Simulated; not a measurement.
**Energy of HfN along a shift of atoms along one path**

System: HfN (Imm2, 2 atoms in the cell).
Method: DFT PBEsol, scalar-relativistic, plane waves, PAW, no spin polarisation.

The 8 runs differ only in the geometry, by a shift of atoms along one path in a fixed cell. The shift s is measured from run 5: Hf1 moves along the Cartesian direction (0.00, 0.00, 1.00). The structure derives from a Materials Project entry.

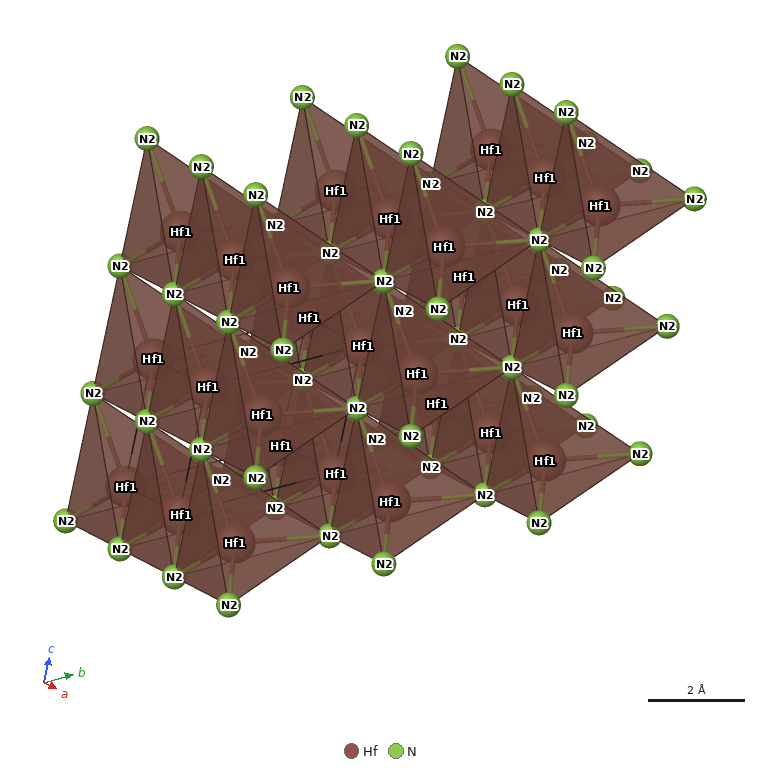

Figure 1. The structure of run 5 (polyhedral view of the cell of the calculation, repeated 2 × 2 × 2, seen slightly off an axis; polyhedra are completed across the faces of the cell; atoms are numbered from 1 in the order of the input). An atom can appear more than once, as a periodic image.

### Input of run 5
```yaml
crystal:
  lattice:
    - [0.0, 2.454822, 2.454822]
    - [2.454822, 0.0, 2.454822]
    - [2.454822, 2.454822, 0.0]
  atoms:
    - { symbol: Hf, position: [0.0076380283, 0.0076380283, -0.0076380283] }
    - { symbol: "N", position: [0.75, 0.75, 0.75] }
basis:
  ecutwfc: 420
kpoints:
  mp_grid: { grid: [16, 16, 16] }
hamiltonian:
  xc: pbesol
scf:
  occupations: { method: gaussian, width: 0.15 }
output:
  forces: true
  stress: true
  eigenvalues: true
```

Command:
```bash
dft run input.yaml --threads 1 --pin off --max-ram 2560MiB --backend cpu --events-out ev --progress --plain --runs-dir out
```

Lattice vectors (Å) and fractional positions of run 5:
```
   0.000000    2.454822    2.454822
   2.454822    0.000000    2.454822
   2.454822    2.454822    0.000000
Hf  0.007638  0.007638 -0.007638
N   0.750000  0.750000  0.750000
```

Run 3 differs from it as follows:
```diff
-    - { symbol: Hf, position: [0.0076380283, 0.0076380283, -0.0076380283] }
+    - { symbol: Hf, position: [0.0025460094, 0.0025460094, -0.0025460094] }
```

### Results, with one run withheld

```tsv
run	shift s of Hf1 (Å)	free energy per atom, from the lowest run given (meV)	pressure (GPa)	force along the path (eV/Å)
1	−0.1375	26.77	−4.02	1.147
2	−0.0875	5.37	−4.76	0.570
3	−0.0250	?	?	?
4	−0.0125	0.00	−4.95	−0.288
5	0.0000	2.24	−4.87	−0.429
6	0.0250	9.37	−4.62	−0.711
7	0.0375	14.26	−4.45	−0.855
8	0.0500	20.06	−4.25	−1.001
```

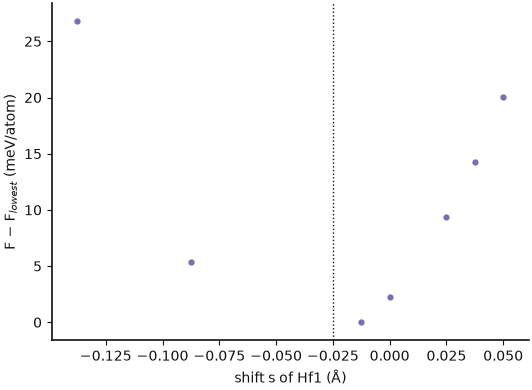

Figure 2. Free energy per atom of the runs given; the dotted line marks run 3.

What should run 3 give?

A cubic polynomial in the coordinate, fitted to the 7 runs given, misses them by at most 0.01 meV per atom. With x = s + 0.0179, it reads F = −0.6785 + 111.68 x + 2853.1 x² + 3.1191 x³ (meV per atom). At run 3 it gives −1.33 meV per atom, and the run itself gives −1.35. The slope of the fit gives a force −dF/ds of −0.142 eV/Å along the path (summed over the atoms that move), and the printed forces give −0.145 eV/Å. The fit has its minimum at s = −0.0375 Å.

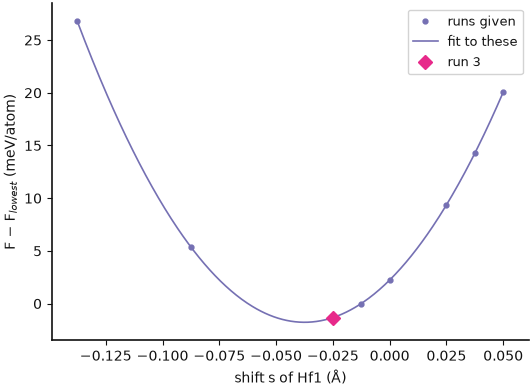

Figure 3. The fit and the withheld run.

### Output, shortened to warnings, some set-up lines, iterations and results (run 3)
```
Basis set: ecut = 420 eV, 561 PW (Γ), exchange–correlation on 48×48×48 points (8 copies of the dense FFT grid, shifted against one another)
Symmetry: 4 space group operations
k-points: 621 of 4096 (time reversal used)
Initial density: superposition of atomic densities (neutral atoms: chi_scale 0, normalization atom), corrected by the library's trained network
[...]
SCF iter   1: F=—  HF=-15979.583798 eV  |F-HF|=—  |Δ(HF+E_count)|=         —  Δρ=1.72e-2  dr2=9.55e-2  ethr=1.77e-3  ⟨swp⟩=4.2  Hψ=47761  notcnv=0
SCF iter   2: F=—  HF=-15979.561826 eV  |F-HF|=—  |Δ(HF+E_count)|=   2.20e-2  Δρ=3.27e-3  dr2=3.08e-3  ethr=3.08e-4  ⟨swp⟩=1.5  Hψ=18101  notcnv=0  defer=82
SCF iter   3: F=—  HF=-15979.561627 eV  |F-HF|=—  |Δ(HF+E_count)|=   1.99e-4  Δρ=1.56e-3  dr2=4.54e-4  ethr=9.94e-6  ⟨swp⟩=2.0  Hψ=18433  notcnv=0  defer=82
SCF iter   4: F=—  HF=-15979.561703 eV  |F-HF|=—  |Δ(HF+E_count)|=   7.61e-5  Δρ=7.25e-4  dr2=1.31e-4  ethr=1.46e-6  ⟨swp⟩=2.0  Hψ=20784  notcnv=0  defer=82
SCF iter   5: F=—  HF=-15979.561677 eV  |F-HF|=—  |Δ(HF+E_count)|=   2.59e-5  Δρ=2.26e-4  dr2=1.84e-5  ethr=4.22e-7  ⟨swp⟩=2.0  Hψ=18337  notcnv=0  defer=82
SCF iter   6: F=—  HF=-15979.561681 eV  |F-HF|=—  |Δ(HF+E_count)|=   3.80e-6  Δρ=7.67e-5  dr2=1.87e-6  ethr=5.95e-8  ⟨swp⟩=2.3  Hψ=19257  notcnv=0  defer=82
SCF iter   7: F=—  HF=-15979.561681 eV  |F-HF|=—  |Δ(HF+E_count)|=   1.42e-7  Δρ=2.38e-5  dr2=1.29e-7  ethr=6.03e-9  ⟨swp⟩=2.0  Hψ=19278  notcnv=0  defer=82
SCF iter   8: F=-15979.561681 eV  HF=-15979.561681 eV  |F-HF|=2.61e-9  |Δ(HF+E_count)|=   1.26e-7  Δρ=5.28e-6  dr2=8.46e-9  ethr=3.23e-10  ⟨swp⟩=6.2  Hψ=50273  notcnv=0
SCF 1 converged in 8 iterations: F = -15979.561681 eV  dr2 = 8.46e-9
SCF converged after 8 iterations
Free energy (F): -15979.561681 eV
Harris-Foulkes:  -15979.561681 eV  (|F-HF|=2.61e-9)
Internal energy: -15979.554463 eV  (E = F + TS)
E sigma→0 (E₀):  -15979.558072 eV
Entropy (-TS):   -0.007218 eV (-3.609 meV/atom)
Fermi energy:    17.681903 eV
--- Per-component energies (eV) ---
  E_band       = 0.802491
  E_kinetic    = 552.803597
  E_local      = -5652.986460  (includes V_loc(G=0)·N_el)
  E_nonlocal   = -1192.259910
  E_hartree    = 2617.073900
  E_xc         = -356.855099
  E_vxc        = -341.542555  (∫ρ·V_xc dr)
  E_paw        = -6929.665084  (= ΣΔE_a)
  E_vpaw       = 1400.641718  (= ΣTr[D̂ρ^β])
  E_aug_tail   = 0.000091  (compensation charges beyond the density's cutoff)
  E_ewald      = -5018.944688
  E_core_change = 1.279190  (= ΣΔE_core)
  E_smearing   = -0.007218  (= −TS)
  E_closure    = -0.000000  (closes the sum)
  Σ components = -15979.561681   (vs F -15979.561681, Δ=0.00e0)
--- Forces (eV/Å), atoms counted from 1 ---
  atom   1  Hf    -0.00000000     0.00000000    -0.14489855
  atom   2  N      0.00000000     0.00000000     0.14489528
  max |Σ_I F_I| component: 3.27e-6 eV/Å
--- Stress (GPa, compression-positive) ---
       -4.994988      -0.645317      -0.000000
       -0.645317      -4.994988       0.000000
        0.000000       0.000000      -5.004734
  P = ⅓ Tr σ = -4.9982 GPa (-49.982 kbar)
```

Notes: Spin–orbit coupling is left out, which matters for Hf. The cell holds an odd number of electrons but the run has no spin polarisation.

Timing: 8 timed runs behind this (PBEsol single point; inputs of 2 atoms) took 28 to 45 s of wall time each (median 35 s), on one thread of Intel Xeon at 2.7 GHz. The hosts were shared, so the times are rough. The program was a development build.
